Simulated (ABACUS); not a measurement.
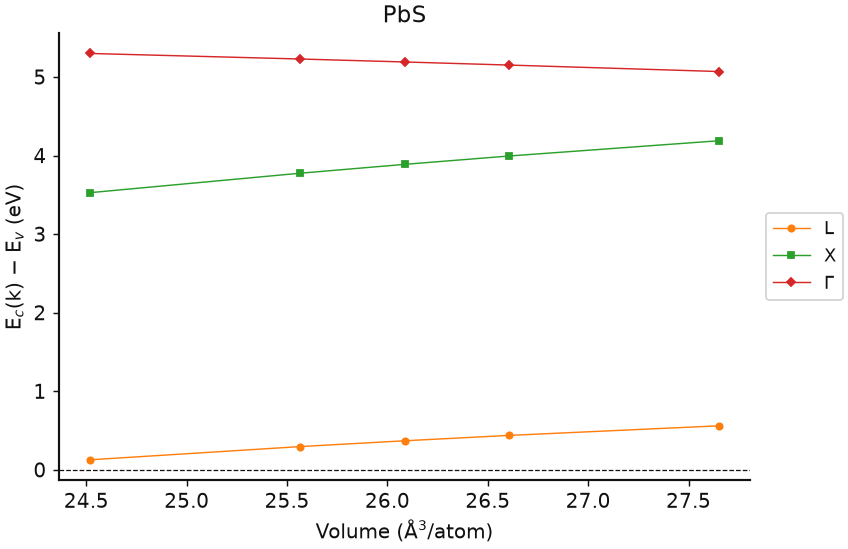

Lowest conduction level at each named k point, counted from the valence-band top at L.

System: rocksalt PbS, space group Fm-3m (No. 225), 2 atoms in the primitive cell. The cell is scaled uniformly. Computed with ABACUS 3.10.1: PW91, PseudoDojo NC SR 0.4.1 PBE standard, no spin polarisation, no spin-orbit coupling, 6×6×6 k mesh, 857 eV cutoff, Fermi-Dirac smearing of 0.05 eV.

How does each level move from 24.52 Å³/atom to 27.65 Å³/atom?

L rises by 0.43 eV, X rises by 0.66 eV and Γ falls by 0.23 eV.

What are the deformation potentials dE/d ln V?

Straight lines against ln V have slopes of +3.6 eV at L, +5.5 eV at X and −1.9 eV at Γ.

Which of these conduction levels is lowest, and does that change?

The lowest is the one at L, over the whole range, so among these points the gap stays direct.

The values:
| volume | L (eV) | X (eV) | Γ (eV) |
| --- | --- | --- | --- |
| 24.52 Å³/atom | 0.13 | 3.53 | 5.30 |
| 25.56 Å³/atom | 0.30 | 3.77 | 5.23 |
| 26.09 Å³/atom | 0.37 | 3.89 | 5.19 |
| 26.61 Å³/atom | 0.44 | 3.99 | 5.15 |
| 27.65 Å³/atom | 0.56 | 4.19 | 5.07 |

The potentials were made for another functional. Spin-orbit coupling is left out, which matters for Pb and can close so small a gap.

Wall time of the runs with 2 atoms in the input: PW91 equation of state (4 runs), 6.2 to 13 s each; PW91 band structure, 10 s. They ran on 4 MPI ranks of Intel Xeon Platinum 8259CL (Skylake/Cascade Lake). Launch command: `OMP_NUM_THREADS=1 mpirun -np 4 abacus > log`. This isn't a like-for-like benchmark. The hosts were shared with other jobs.
